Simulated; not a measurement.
```
Al O
1.0
    -2.35165    4.07318    0.00000
     4.70330    0.00000    0.00000
     0.00000    0.00000  -15.19900
Al O
12 18
Direct
  0.33333 0.66667 0.66667
  0.66667 0.33333 0.33333
  0.00000 0.00000 0.00000
  0.66667 0.33333 0.83333
  0.00000 0.00000 0.50000
  0.33333 0.66667 0.16667
  0.33333 0.66667 0.97359
  0.66667 0.33333 0.64026
  0.00000 0.00000 0.30693
  0.00000 0.00000 0.69307
  0.33333 0.66667 0.35974
  0.66667 0.33333 0.02641
  0.35436 0.32148 0.92523
  0.68770 0.98815 0.59189
  0.02103 0.65481 0.25856
  0.65481 0.63378 0.74144
  0.98815 0.30045 0.40811
  0.32148 0.96712 0.07477
  0.36622 0.02103 0.74144
  0.69955 0.68770 0.40811
  0.03288 0.35436 0.07477
  0.96712 0.64564 0.92523
  0.30045 0.31230 0.59189
  0.63378 0.97897 0.25856
  0.67852 0.03288 0.92523
  0.01185 0.69955 0.59189
  0.34519 0.36622 0.25856
  0.97897 0.34519 0.74144
  0.31230 0.01185 0.40811
  0.64564 0.67852 0.07477
```

Space group R-3; a point of a scan over the structure, not its minimum; a cell that goes back to a database of computed crystals (as listed there, or changed since), not necessarily the ambient phase; not relaxed (largest force 1.0 eV/Å); computed pressure about −6 GPa in this cell; PAW files of the earlier set (soft_1).

Computed with DFT PBE, scalar-relativistic, plane waves, PAW.

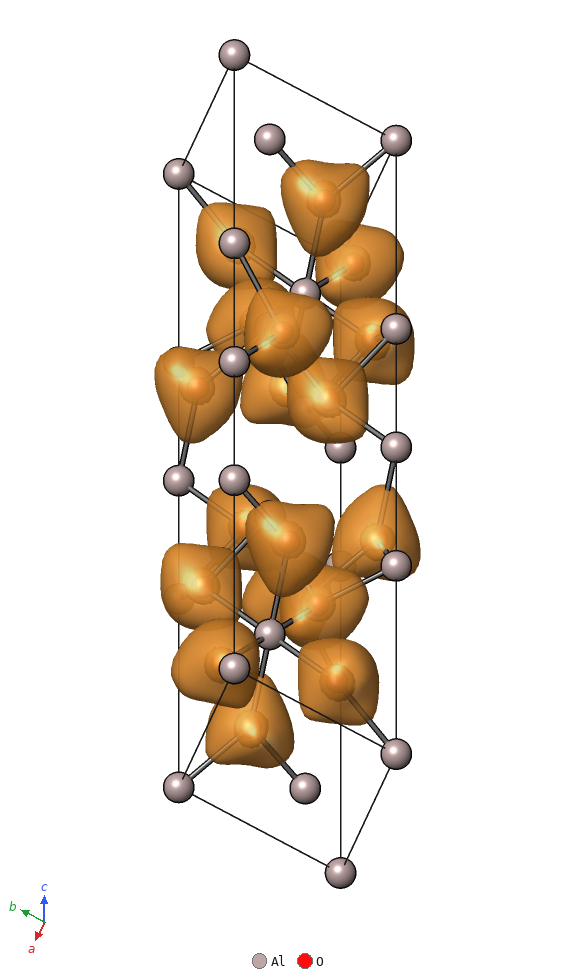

Al$_{2}$O$_{3}$. Isosurface of the ELF at 0.7 (orange), seen at an oblique angle. Core shells and regions of very low density are left out. Sticks mark near contacts.

In a PAW calculation such maps are meaningful between the atoms, not at the nuclei.

Question: Where are the electrons localised?

Answer: The surface consists of 18 regions on O in which the atom's valence shell and bonds are merged, counted in one cell of 30 atoms. Any copies at cell faces, edges or corners count once. Along the contacts the grid gives the following. Al–O (1.83 Å): the ELF peaks at about 0.85 in the valence shell of O, 0.7 Å from its nucleus, and is about 0.80 at the midpoint. Al–O (1.96 Å): the ELF peaks at about 0.85 in the valence shell of O, 0.7 Å from its nucleus, and is about 0.75 at the midpoint.

Timing: the PBE single point behind this (10 atoms in its input) took 14 s of wall time on 2 threads of Arm Neoverse N1, with a peak memory of 0.47 GiB. The command was `dft run input.yaml --threads 2 --pin off --max-ram 4096MiB --backend cpu --events-out ev --progress --plain --runs-dir out`. The host was shared, so the time is rough. The program was a development build.
